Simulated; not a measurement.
System: CaHg.

Input file:

```
crystal:
  lattice:
    - [3.75465468, 0.0, 0.0]
    - [0.0, 3.75465468, 0.0]
    - [0.0, 0.0, 3.75465468]
  atoms:
    - { symbol: Ca, position: [0.0, 0.0, 0.0] }
    - { symbol: Hg, position: [0.5, 0.5, 0.5] }
basis:
  ecutwfc: 420
kpoints:
  mp_grid: { grid: [12, 12, 12] }
hamiltonian:
  xc: pbe
scf:
  occupations: { method: gaussian, width: 0.1 }
output:
  forces: true
  stress: true
  eigenvalues: true
  write_density: true
  write_potential: true
  elf: true
  volumetric_format: npy
relax:
  adjacent_minimum: "off"
  f_tol: 0.005
  max_steps: 80
  cell: { stress_tol: 0.05 }
```

Launched as:

```sh
dft run input.yaml --threads 1 --pin off --max-ram 2048MiB --backend cpu --events-out ev --progress --plain --runs-dir out
```

Below, planes, directions and counts refer to the conventional cell (a = 3.80 Å, b = 3.80 Å, c = 3.80 Å, α = 90.00°, β = 90.00°, γ = 90.00°).

The fields are those of the relaxed geometry.

Space group Pm-3m; a cell that goes back to a database of computed crystals (as listed there, or changed since), not necessarily the ambient phase.

These are results of an electronic-structure code, DFT PBE, scalar-relativistic, plane waves, PAW, not measurements.

**What can the converged valence pseudo-density and electron localisation function tell about the bonding?**

Ca–Hg (3.29 Å): ρ is about 0.12 e/Å³ halfway, with its minimum of 0.1 e/Å³ about 1.4 Å from Ca; the ELF is about 0.25 at the midpoint: no shared electron pair shows on this line.

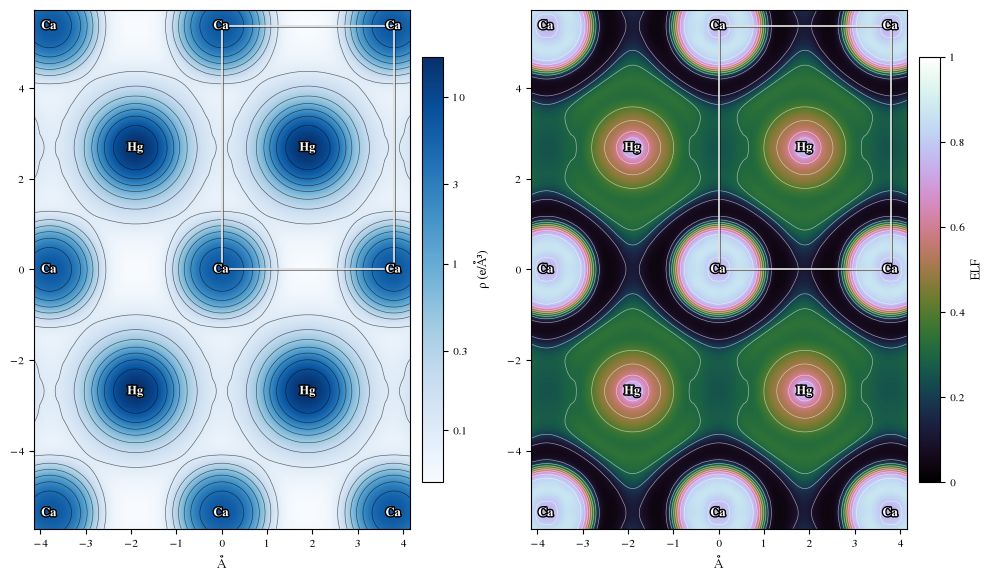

Computed valence pseudo-density and electron localisation function on the (011̄) plane of the conventional cell, in this order. 

Time and hardware: the PBE cell relaxation behind this (2 atoms in its input) took 21 s of wall time on one thread of Arm Neoverse V1. The host was shared, and the program was a development build.
